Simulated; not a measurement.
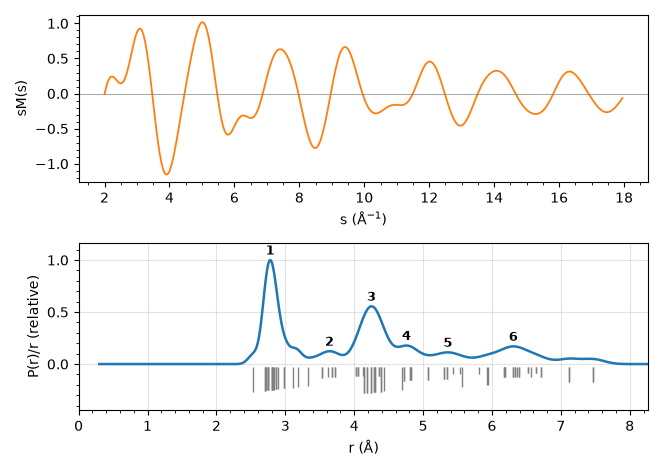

Simulated gas electron diffraction: reduced molecular intensity sM(s) from the Debye equation in the first Born approximation (top) and the radial distribution curve (bottom) of CaSe. Each pair of atoms contributes with weight ZᵢZⱼ/r (bars below the curve); damping constant 0.0015 Å²; vibrational amplitudes assumed, not computed: 0.05 Å for bonds, 0.078 Å for bonds to H, 0.06 + 0.015 r up to 0.15 Å for other pairs. The geometry is the end point of an optimisation (DFT PBE, scalar-relativistic, plane waves, PAW); it may be a saddle point or a higher isomer.

Question: Assign the numbered peaks of the radial distribution curve (– bonded, ··· not bonded).

Answer: Peak 1, 2.78 Å: Se–Ca 2.70–2.90 Å (×17), not resolved; in its flanks Se–Ca 2.53–3.18 Å
Peak 2, 3.64 Å: Ca···Ca 3.54–3.72 Å (×7), not resolved
Peak 3, 4.25 Å: Ca···Ca 4.02–4.35 Å (×7), Se···Se 4.15–4.44 Å (×13), not resolved
Peak 4, 4.76 Å: Se···Se 4.70 Å, Se···Ca 4.72–5.07 Å (×8), not resolved
Peak 5, 5.36 Å: Se···Ca 5.31–5.35 Å (×4), Ca···Ca 5.43–5.53 Å (×2), Se···Se 5.57 Å, not resolved
Peak 6, 6.31 Å: Se···Ca 6.17–6.57 Å (×12), Ca···Ca 6.52–6.64 Å (×4), not resolved; in its flanks Se···Se 5.93–5.94 Å, Se···Ca 6.71 Å

Timing: the PBE relaxation behind this (14 atoms in its input) took 2.2 min of wall time on 4 threads of Arm Neoverse N1, with a peak memory of 1.6 GiB. Command: `dft run input.yaml --threads 4 --pin off --max-ram 11264MiB --backend cpu --events-out ev --progress --plain --runs-dir out`. The host was shared, and the program was a development build.
